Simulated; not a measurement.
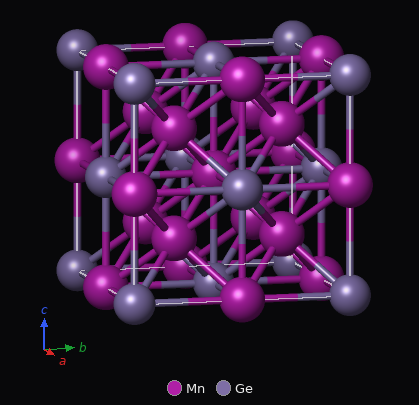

The image is a ball-and-stick drawing of a crystal, viewed slightly off an axis. Thin lines show the conventional unit cell, with boundary atoms drawn in all their periodic places.

Connected in the drawing: Ge–Mn up to 3.09 Å, Mn–Mn up to 2.56 Å (cut-off distances).

The composition is Mn3Ge.

Q: Which textbook structure type do you recognise?

A: D0₃ (BiF₃ or Fe₃Al type).

Q: In how many dimensions do the bonds extend?

A: The bonds build a three-dimensional framework.

The model was built from a structure as deposited in the Crystallography Open Database, with elements exchanged, so it need not be a known form of the compound. A relaxation with DFT PBEsol, scalar-relativistic, plane waves, PAW gave the geometry drawn.

Time and hardware: the PBEsol cell relaxation behind this (4 atoms in its input) needed 62 s of wall time on one thread of Intel Xeon 6975P-C (Granite Rapids), with a peak memory of 0.63 GiB. The host was shared, so the time is rough. The program was a development build.
